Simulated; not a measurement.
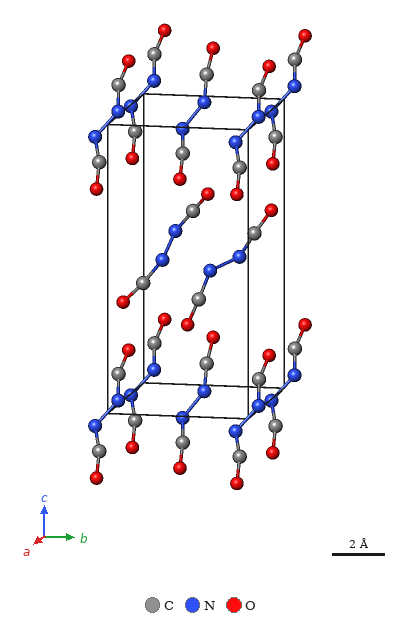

**Figure 1.** The starting structure (ball-and-stick view of the cell of the calculation, seen slightly off an axis). Near neighbours in the crystal (not all of them lie inside the picture): C has 1 N at 1.20 to 1.27 Å and 1 O at 1.15 to 1.20 Å; N has 1 C at 1.20 to 1.27 Å and 1 N at 1.35 to 1.38 Å; O has 1 C at 1.15 to 1.20 Å.

Run report: CNO, molecular dynamics (part 1 of 2)

The run: molecular dynamics of CNO (P1, 24 atoms in the cell). Method and program: DFT PBE+D3(BJ), scalar-relativistic, plane waves, PAW, no spin polarisation.

The structure derives from a Materials Project entry. It belongs to a series of runs on one base structure; here: dynamics (NVT, Langevin thermostat) at 1100 K, volume × 1.03.

### The program's output
```
Warning: md: disabling space-group detection — thermal motion breaks the input geometry's symmetry, so no spatial operation reduces the k-mesh or symmetrises the density; time reversal is kept, so that k and −k are solved as one point where they differ and the mesh holds both, and exact exchange and, on two spinor components, a DFT+U term hold to it where the run has them: on two components no moment then forms, and a state that bears one, which a typed moment (crystal.atoms[].spin; refused beside efield: under a hybrid functional) reaches, can lie lower, under hf by electronvolts; crystal.symmetry.detect: false (a key that needs symmetry detection or time reversal refuses this as the deck is read) with time_reversal: false beside it drops time reversal too
Warning: output.stress: scf.convergence.dr2_threshold = 1e-7 eV (the SCF's general default) is looser than the 2.4e-9 eV advised for a printed stress (1e-10 eV for each atom of the cell: 24). What an SCF threshold leaves in a stress goes as its square root, and in the free energy as the threshold itself, and one threshold admits the most on a small cell: of the crystals measured, under no hybrid functional and no lock of the moments, on runs that ended without the residual-converged pass, on stresses that held no estimate of that error, the worst erred by over 100 MPa in a component at 1e-7 eV an atom and by under 5 at 1e-10. Set scf.convergence.dr2_threshold to 2.4e-9 eV or tighter. The threshold is an SCF's pass mark: one that does not reach it within its budget of iterations ends unconverged, or closes short of it on a stop that the run arms, and scf.convergence.dr2_threshold's page says what that costs each kind of run
Engine: dft, aarch64-unknown-linux-gnu
Pseudopotentials: kind: paw
Pseudopotential: C, paw, valence charge 4, recommended cutoff 420 eV (normal), C.paw
Pseudopotential: N, paw, valence charge 5, recommended cutoff 420 eV (normal), N.paw
Pseudopotential: O, paw, valence charge 6, recommended cutoff 420 eV (normal), O.paw
Functional definition: PBE
  parameter kappa = 0.804
  parameter beta = 0.06672455060314922
  exchange = pbe_x(kappa = kappa, mu = beta*pi^2/3)
  correlation = pbe_c(beta = beta)
Crystal: 24 atoms, lattice volume = 360.824 Å³
Basis set: ecut = 420 eV, 7071 PW (Γ), exchange–correlation on 80×80×160 points (8 copies of the dense FFT grid, shifted against one another)
Bands: 84, of which v1, the nominal top of the filled ones, is band 60 counted from 1 (59 counted from 0)
Symmetry: 1 space group operations
k-points: 16 of 32 (time reversal used)
Non-local potential: C, projectors of the file, l = 0: 2, l = 1: 2, l = 2: 1
Non-local potential: N, projectors of the file, l = 0: 2, l = 1: 2, l = 2: 1
Non-local potential: O, projectors of the file, l = 0: 2, l = 1: 2, l = 2: 1
PAW form: soft (Blöchl's): semilocal exchange-correlation on the pseudo side does not see the compensation charge
PAW one-centre angular grid: C, 110 points (default); XC on 64 Gauss nodes
PAW one-centre angular grid: N, 110 points (default); XC on 64 Gauss nodes
PAW one-centre angular grid: O, 110 points (default); XC on 64 Gauss nodes
Initial density: superposition of atomic densities (neutral atoms: chi_scale 0, normalization atom), corrected by the library's trained network
Initial wavefunctions: pseudopotential atomic-orbital guess
Functional: x = pbe(κ = 0.804, μ = 0.2195149727645171), c = pbe(β = 0.06672455060314922)
SCF iter   1: F=—  HF=-9602.691810 eV  |F-HF|=—  |Δ(HF+E_count)|=         —  Δρ=1.22e-2  dr2=4.25e-1  ethr=1.77e-3  ⟨swp⟩=6.0  Hψ=5831  notcnv=0  defer=41
preconditioner: auto → Resta (q_TF=auto, 2.271 Å⁻¹)  ε∞=3.0  [insulator: Δε(μ)=2.988 eV  Ē_g=15.058 eV  σ=0.095 eV  W_gap=1.00  n_scr=64 (ndim 8)  ℏωp=21.4 eV  f_vac=0.235  D(μ)=0.00/eV (n_scr^D=0)  ε∞_Penn≈3.0]
SCF iter   2: F=—  HF=-9602.627093 eV  |F-HF|=—  |Δ(HF+E_count)|=   6.47e-2  Δρ=6.80e-3  dr2=9.12e-2  ethr=3.54e-4  ⟨swp⟩=2.6  Hψ=2328  notcnv=0  defer=184
SCF iter   3: F=—  HF=-9602.617223 eV  |F-HF|=—  |Δ(HF+E_count)|=   9.87e-3  Δρ=3.31e-3  dr2=4.15e-2  ethr=7.60e-5  ⟨swp⟩=2.0  Hψ=2073  notcnv=0  defer=184
SCF iter   4: F=—  HF=-9602.612052 eV  |F-HF|=—  |Δ(HF+E_count)|=   5.17e-3  Δρ=8.72e-4  dr2=3.28e-3  ethr=3.45e-5  ⟨swp⟩=2.9  Hψ=2096  notcnv=0  defer=184
SCF iter   5: F=—  HF=-9602.611870 eV  |F-HF|=—  |Δ(HF+E_count)|=   1.82e-4  Δρ=4.07e-4  dr2=7.43e-4  ethr=2.73e-6  ⟨swp⟩=2.0  Hψ=1986  notcnv=0  defer=184
SCF iter   6: F=—  HF=-9602.611909 eV  |F-HF|=—  |Δ(HF+E_count)|=   3.91e-5  Δρ=2.20e-4  dr2=2.25e-4  ethr=6.19e-7  ⟨swp⟩=2.0  Hψ=1895  notcnv=0  defer=184
SCF iter   7: F=—  HF=-9602.611906 eV  |F-HF|=—  |Δ(HF+E_count)|=   3.05e-6  Δρ=1.12e-4  dr2=4.53e-5  ethr=1.87e-7  ⟨swp⟩=2.0  Hψ=2085  notcnv=0  defer=184
SCF iter   8: F=—  HF=-9602.611725 eV  |F-HF|=—  |Δ(HF+E_count)|=   1.81e-4  Δρ=3.09e-5  dr2=3.04e-6  ethr=3.77e-8  ⟨swp⟩=2.7  Hψ=2523  notcnv=0  defer=185
SCF iter   9: F=—  HF=-9602.611726 eV  |F-HF|=—  |Δ(HF+E_count)|=   1.37e-6  Δρ=1.60e-5  dr2=9.32e-7  ethr=2.53e-9  ⟨swp⟩=2.0  Hψ=2044  notcnv=0  defer=185
SCF iter  10: F=—  HF=-9602.611726 eV  |F-HF|=—  |Δ(HF+E_count)|=   3.93e-8  Δρ=6.03e-6  dr2=1.35e-7  ethr=7.76e-10  ⟨swp⟩=2.0  Hψ=2142  notcnv=0  defer=185
SCF iter  11: F=-9602.611726 eV  HF=-9602.611726 eV  |F-HF|=6.88e-9  |Δ(HF+E_count)|=   3.00e-8  Δρ=2.19e-6  dr2=1.72e-8  ethr=8.33e-11  ⟨swp⟩=4.0  Hψ=3911  notcnv=0
SCF 1 converged in 11 iterations: F = -9602.611726 eV  dr2 = 1.72e-8
  greatest PAW one-centre occupation: 0.889 electrons in one spin orbital (limit 2), on the O atom at site 19 (counted from 0), in its partial waves of l = 0
md step     0: t =     0.00 fs  T =  1054.2 K  F+E_penalty+E_count = -9602.61172602 eV  E_kin = 3.270278 eV  P_inst = 1.5285 GPa  (11 SCF iters)
Initial density: handed on by an earlier stage of this run
Initial wavefunctions: those handed on with the density
iter 1 solved again at ethr=1.60e-4 eV; its pass at ethr=3.10e-3 eV (dr2=1.92e-1 eV) is discarded
SCF iter   1: F=—  HF=-9602.731619 eV  |F-HF|=—  |Δ(HF+E_count)|=         —  Δρ=9.71e-3  dr2=2.04e-1  ethr=1.60e-4  ⟨swp⟩=2.4  Hψ=6712  notcnv=0
preconditioner: auto → Resta (q_TF=auto, 2.271 Å⁻¹)  ε∞=3.0  [insulator: Δε(μ)=2.623 eV  Ē_g=15.033 eV  σ=0.095 eV  W_gap=1.00  n_scr=64 (ndim 8)  ℏωp=21.4 eV  f_vac=0.238  D(μ)=0.00/eV (n_scr^D=0)  ε∞_Penn≈3.0]
SCF iter   2: F=—  HF=-9602.678160 eV  |F-HF|=—  |Δ(HF+E_count)|=   5.35e-2  Δρ=4.16e-3  dr2=3.40e-2  ethr=1.60e-4  ⟨swp⟩=2.0  Hψ=2418  notcnv=0
SCF iter   3: F=—  HF=-9602.671938 eV  |F-HF|=—  |Δ(HF+E_count)|=   6.22e-3  Δρ=1.94e-3  dr2=1.21e-2  ethr=2.83e-5  ⟨swp⟩=2.0  Hψ=2288  notcnv=0
SCF iter   4: F=—  HF=-9602.669804 eV  |F-HF|=—  |Δ(HF+E_count)|=   2.13e-3  Δρ=5.44e-4  dr2=1.07e-3  ethr=1.01e-5  ⟨swp⟩=2.0  Hψ=2064  notcnv=0
SCF iter   5: F=—  HF=-9602.669733 eV  |F-HF|=—  |Δ(HF+E_count)|=   7.15e-5  Δρ=2.28e-4  dr2=2.02e-4  ethr=8.88e-7  ⟨swp⟩=2.0  Hψ=2140  notcnv=0
SCF iter   6: F=—  HF=-9602.669729 eV  |F-HF|=—  |Δ(HF+E_count)|=   4.29e-6  Δρ=8.67e-5  dr2=3.69e-5  ethr=1.69e-7  ⟨swp⟩=2.0  Hψ=1934  notcnv=0
SCF iter   7: F=—  HF=-9602.669623 eV  |F-HF|=—  |Δ(HF+E_count)|=   1.06e-4  Δρ=5.98e-5  dr2=1.34e-5  ethr=3.08e-8  ⟨swp⟩=2.0  Hψ=2187  notcnv=0
SCF iter   8: F=—  HF=-9602.669622 eV  |F-HF|=—  |Δ(HF+E_count)|=   8.75e-7  Δρ=1.96e-5  dr2=1.10e-6  ethr=1.11e-8  ⟨swp⟩=2.0  Hψ=2071  notcnv=0
SCF iter   9: F=—  HF=-9602.669622 eV  |F-HF|=—  |Δ(HF+E_count)|=   5.24e-7  Δρ=7.20e-6  dr2=1.96e-7  ethr=9.14e-10  ⟨swp⟩=2.1  Hψ=2004  notcnv=0
SCF iter  10: F=-9602.669622 eV  HF=-9602.669622 eV  |F-HF|=1.87e-8  |Δ(HF+E_count)|=   7.83e-9  Δρ=3.69e-6  dr2=4.94e-8  ethr=8.33e-11  ⟨swp⟩=4.0  Hψ=4061  notcnv=0
SCF 2 converged in 10 iterations: F = -9602.669622 eV  dr2 = 4.94e-8
  greatest PAW one-centre occupation: 0.888 electrons in one spin orbital (limit 2), on the O atom at site 23 (counted from 0), in its partial waves of l = 0
md step     1: t =     2.00 fs  T =  1148.1 K  F+E_penalty+E_count = -9602.66962242 eV  E_kin = 3.561776 eV  P_inst = 1.7229 GPa  (10 SCF iters, 3 dispersion substeps)
[... from here on the SCF iterations and repeated set-up lines of each step are left out, up to the last step ...]
SCF 3 converged in 10 iterations: F = -9602.438461 eV  dr2 = 3.51e-8
md step     2: t =     4.00 fs  T =   951.6 K  F+E_penalty+E_count = -9602.43846090 eV  E_kin = 2.951977 eV  P_inst = 1.9304 GPa  (10 SCF iters, 3 dispersion substeps)
SCF 4 converged in 10 iterations: F = -9602.338460 eV  dr2 = 1.59e-8
md step     3: t =     6.00 fs  T =   855.9 K  F+E_penalty+E_count = -9602.33846008 eV  E_kin = 2.655150 eV  P_inst = 2.0611 GPa  (10 SCF iters, 3 dispersion substeps)
SCF 5 converged in 10 iterations: F = -9602.547154 eV  dr2 = 1.84e-8
md step     4: t =     8.00 fs  T =   897.1 K  F+E_penalty+E_count = -9602.54715439 eV  E_kin = 2.783030 eV  P_inst = 1.7681 GPa  (10 SCF iters, 3 dispersion substeps)
SCF 6 converged in 8 iterations: F = -9602.711747 eV  dr2 = 9.63e-8
md step     5: t =    10.00 fs  T =   884.7 K  F+E_penalty+E_count = -9602.71174670 eV  E_kin = 2.744690 eV  P_inst = 1.2346 GPa  (8 SCF iters, 3 dispersion substeps)
SCF 7 converged in 8 iterations: F = -9602.681462 eV  dr2 = 8.73e-8
md step     6: t =    12.00 fs  T =   780.6 K  F+E_penalty+E_count = -9602.68146206 eV  E_kin = 2.421511 eV  P_inst = 1.0439 GPa  (8 SCF iters, 3 dispersion substeps)
SCF 8 converged in 9 iterations: F = -9602.458889 eV  dr2 = 2.90e-8
md step     7: t =    14.00 fs  T =   764.4 K  F+E_penalty+E_count = -9602.45888898 eV  E_kin = 2.371337 eV  P_inst = 1.6270 GPa  (9 SCF iters, 3 dispersion substeps)
SCF 9 converged in 9 iterations: F = -9602.322628 eV  dr2 = 4.55e-8
md step     8: t =    16.00 fs  T =   606.1 K  F+E_penalty+E_count = -9602.32262846 eV  E_kin = 1.880280 eV  P_inst = 2.2154 GPa  (9 SCF iters, 3 dispersion substeps)
SCF 10 converged in 9 iterations: F = -9602.537504 eV  dr2 = 3.48e-8
md step     9: t =    18.00 fs  T =   670.7 K  F+E_penalty+E_count = -9602.53750365 eV  E_kin = 2.080667 eV  P_inst = 2.3649 GPa  (9 SCF iters, 3 dispersion substeps)
SCF 11 converged in 10 iterations: F = -9602.586618 eV  dr2 = 2.67e-8
md step    10: t =    20.00 fs  T =   753.4 K  F+E_penalty+E_count = -9602.58661778 eV  E_kin = 2.337341 eV  P_inst = 2.5322 GPa  (10 SCF iters, 3 dispersion substeps)
SCF 12 converged in 9 iterations: F = -9602.415861 eV  dr2 = 7.39e-8
md step    11: t =    22.00 fs  T =   624.3 K  F+E_penalty+E_count = -9602.41586129 eV  E_kin = 1.936808 eV  P_inst = 2.8856 GPa  (9 SCF iters, 3 dispersion substeps)
SCF 13 converged in 9 iterations: F = -9602.379273 eV  dr2 = 4.27e-8
md step    12: t =    24.00 fs  T =   679.0 K  F+E_penalty+E_count = -9602.37927272 eV  E_kin = 2.106576 eV  P_inst = 3.3250 GPa  (9 SCF iters, 3 dispersion substeps)
SCF 14 converged in 8 iterations: F = -9602.475142 eV  dr2 = 7.39e-8
md step    13: t =    26.00 fs  T =   756.5 K  F+E_penalty+E_count = -9602.47514157 eV  E_kin = 2.346998 eV  P_inst = 3.6820 GPa  (8 SCF iters, 3 dispersion substeps)
SCF 15 converged in 9 iterations: F = -9602.435125 eV  dr2 = 2.70e-8
md step    14: t =    28.00 fs  T =   805.0 K  F+E_penalty+E_count = -9602.43512452 eV  E_kin = 2.497376 eV  P_inst = 3.9447 GPa  (9 SCF iters, 3 dispersion substeps)
SCF 16 converged in 9 iterations: F = -9602.295357 eV  dr2 = 4.08e-8
md step    15: t =    30.00 fs  T =   831.8 K  F+E_penalty+E_count = -9602.29535692 eV  E_kin = 2.580376 eV  P_inst = 3.7306 GPa  (9 SCF iters, 3 dispersion substeps)
SCF 17 converged in 9 iterations: F = -9602.335922 eV  dr2 = 5.17e-8
md step    16: t =    32.00 fs  T =   803.8 K  F+E_penalty+E_count = -9602.33592242 eV  E_kin = 2.493590 eV  P_inst = 2.8307 GPa  (9 SCF iters, 3 dispersion substeps)
SCF 18 converged in 11 iterations: F = -9602.362960 eV  dr2 = 8.53e-9
md step    17: t =    34.00 fs  T =   834.7 K  F+E_penalty+E_count = -9602.36295973 eV  E_kin = 2.589540 eV  P_inst = 1.8891 GPa  (11 SCF iters, 3 dispersion substeps)
SCF 19 converged in 10 iterations: F = -9602.153674 eV  dr2 = 2.36e-8
md step    18: t =    36.00 fs  T =   823.1 K  F+E_penalty+E_count = -9602.15367435 eV  E_kin = 2.553569 eV  P_inst = 1.4302 GPa  (10 SCF iters, 3 dispersion substeps)
SCF 20 converged in 9 iterations: F = -9602.070623 eV  dr2 = 8.34e-8
md step    19: t =    38.00 fs  T =   893.5 K  F+E_penalty+E_count = -9602.07062296 eV  E_kin = 2.771972 eV  P_inst = 1.4293 GPa  (9 SCF iters, 3 dispersion substeps)
SCF 21 converged in 10 iterations: F = -9602.177258 eV  dr2 = 2.55e-8
md step    20: t =    40.00 fs  T =   896.0 K  F+E_penalty+E_count = -9602.17725750 eV  E_kin = 2.779731 eV  P_inst = 1.4343 GPa  (10 SCF iters, 3 dispersion substeps)
SCF 22 converged in 10 iterations: F = -9602.146472 eV  dr2 = 2.62e-8
md step    21: t =    42.00 fs  T =   782.9 K  F+E_penalty+E_count = -9602.14647186 eV  E_kin = 2.428651 eV  P_inst = 1.5110 GPa  (10 SCF iters, 3 dispersion substeps)
SCF 23 converged in 9 iterations: F = -9602.026926 eV  dr2 = 5.85e-8
md step    22: t =    44.00 fs  T =   768.0 K  F+E_penalty+E_count = -9602.02692558 eV  E_kin = 2.382583 eV  P_inst = 1.8429 GPa  (9 SCF iters, 3 dispersion substeps)
SCF 24 converged in 9 iterations: F = -9601.987855 eV  dr2 = 4.81e-8
md step    23: t =    46.00 fs  T =   723.5 K  F+E_penalty+E_count = -9601.98785535 eV  E_kin = 2.244322 eV  P_inst = 1.9029 GPa  (9 SCF iters, 3 dispersion substeps)
SCF 25 converged in 9 iterations: F = -9602.178962 eV  dr2 = 2.48e-8
md step    24: t =    48.00 fs  T =   913.9 K  F+E_penalty+E_count = -9602.17896207 eV  E_kin = 2.835106 eV  P_inst = 1.5391 GPa  (9 SCF iters, 3 dispersion substeps)
SCF 26 converged in 9 iterations: F = -9602.383657 eV  dr2 = 3.96e-8
md step    25: t =    50.00 fs  T =  1030.7 K  F+E_penalty+E_count = -9602.38365684 eV  E_kin = 3.197361 eV  P_inst = 0.7411 GPa  (9 SCF iters, 3 dispersion substeps)
SCF 27 converged in 8 iterations: F = -9602.373822 eV  dr2 = 9.79e-8
md step    26: t =    52.00 fs  T =  1020.7 K  F+E_penalty+E_count = -9602.37382195 eV  E_kin = 3.166303 eV  P_inst = 0.0970 GPa  (8 SCF iters, 3 dispersion substeps)
SCF 28 converged in 9 iterations: F = -9602.113545 eV  dr2 = 3.43e-8
md step    27: t =    54.00 fs  T =  1029.8 K  F+E_penalty+E_count = -9602.11354480 eV  E_kin = 3.194737 eV  P_inst = -0.1755 GPa  (9 SCF iters, 3 dispersion substeps)
SCF 29 converged in 9 iterations: F = -9602.125886 eV  dr2 = 4.91e-8
md step    28: t =    56.00 fs  T =  1073.3 K  F+E_penalty+E_count = -9602.12588595 eV  E_kin = 3.329635 eV  P_inst = -0.3850 GPa  (9 SCF iters, 3 dispersion substeps)
SCF 30 converged in 8 iterations: F = -9602.243596 eV  dr2 = 9.19e-8
md step    29: t =    58.00 fs  T =  1041.9 K  F+E_penalty+E_count = -9602.24359647 eV  E_kin = 3.232131 eV  P_inst = -0.2602 GPa  (8 SCF iters, 3 dispersion substeps)
SCF 31 converged in 10 iterations: F = -9602.061140 eV  dr2 = 2.77e-8
md step    30: t =    60.00 fs  T =  1073.2 K  F+E_penalty+E_count = -9602.06114022 eV  E_kin = 3.329416 eV  P_inst = 0.4715 GPa  (10 SCF iters, 3 dispersion substeps)
SCF 32 converged in 9 iterations: F = -9602.003081 eV  dr2 = 6.36e-8
md step    31: t =    62.00 fs  T =  1118.1 K  F+E_penalty+E_count = -9602.00308121 eV  E_kin = 3.468766 eV  P_inst = 1.1652 GPa  (9 SCF iters, 3 dispersion substeps)
SCF 33 converged in 8 iterations: F = -9602.188198 eV  dr2 = 7.16e-8
md step    32: t =    64.00 fs  T =  1144.3 K  F+E_penalty+E_count = -9602.18819778 eV  E_kin = 3.549933 eV  P_inst = 1.4939 GPa  (8 SCF iters, 3 dispersion substeps)
SCF 34 converged in 8 iterations: F = -9601.907959 eV  dr2 = 7.07e-8
md step    33: t =    66.00 fs  T =  1045.6 K  F+E_penalty+E_count = -9601.90795884 eV  E_kin = 3.243589 eV  P_inst = 2.0491 GPa  (8 SCF iters, 3 dispersion substeps)
SCF 35 converged in 9 iterations: F = -9601.595408 eV  dr2 = 5.97e-8
md step    34: t =    68.00 fs  T =  1019.0 K  F+E_penalty+E_count = -9601.59540779 eV  E_kin = 3.161036 eV  P_inst = 2.4818 GPa  (9 SCF iters, 3 dispersion substeps)
SCF 36 converged in 9 iterations: F = -9601.497229 eV  dr2 = 2.76e-8
md step    35: t =    70.00 fs  T =   954.4 K  F+E_penalty+E_count = -9601.49722900 eV  E_kin = 2.960759 eV  P_inst = 2.2440 GPa  (9 SCF iters, 3 dispersion substeps)
SCF 37 converged in 9 iterations: F = -9601.157456 eV  dr2 = 8.03e-8
md step    36: t =    72.00 fs  T =   941.7 K  F+E_penalty+E_count = -9601.15745592 eV  E_kin = 2.921230 eV  P_inst = 2.0983 GPa  (9 SCF iters, 3 dispersion substeps)
SCF 38 converged in 9 iterations: F = -9600.987844 eV  dr2 = 6.60e-8
md step    37: t =    74.00 fs  T =   846.6 K  F+E_penalty+E_count = -9600.98784413 eV  E_kin = 2.626398 eV  P_inst = 1.6857 GPa  (9 SCF iters, 3 dispersion substeps)
iter 1 solved again at ethr=1.41e-4 eV; its pass at ethr=3.10e-3 eV (dr2=1.69e-1 eV) is discarded
```

Timing: a run of the PBE+D3(BJ) dynamics calculation behind this (24 atoms in its input) took 8.7 min of wall time on 4 threads of Arm Neoverse V1, with a peak memory of 1.3 GiB. Launch command: `dft run input.yaml --threads 4 --pin off --max-ram 9216MiB --backend cpu --events-out ev --progress --plain --runs-dir out`. The host was shared with other jobs. The program was a development build.
